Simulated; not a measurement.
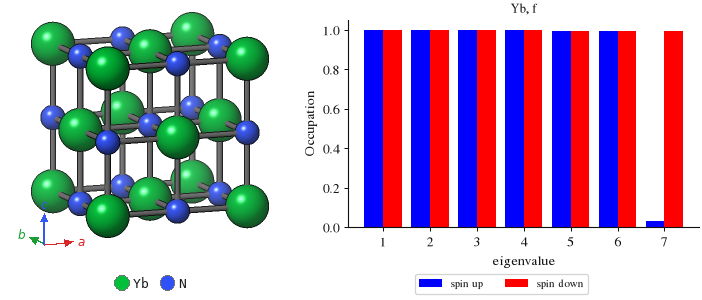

Eigenvalues of the local occupation matrix of the f shell (Löwdin-orthogonalised atomic projectors). The structure is drawn too. System: YbN, space group Fm-3m, 4 atoms in the cell, a database entry, rescaled. Computed with an electronic-structure code: DFT with PBE, PAW plane waves, Ueff = 6.7 eV on Yb f, spin-polarised, 6×6×6 k mesh, 420 eV cutoff, Fermi-Dirac smearing of 0.1 eV.

Counting eigenvalues over 0.6 as filled, Yb has 13 filled f states (f¹³), 6 up and 7 down; the eigenvalues sum to 13.0. The small eigenvalues come from mixing with neighbours' orbitals.

Spin-orbit coupling is left out, which matters for Yb.

Time and hardware: the run behind this (4 atoms in its input) took 6.2 min (wall time) on one thread (processor not recorded). The program was a development build.
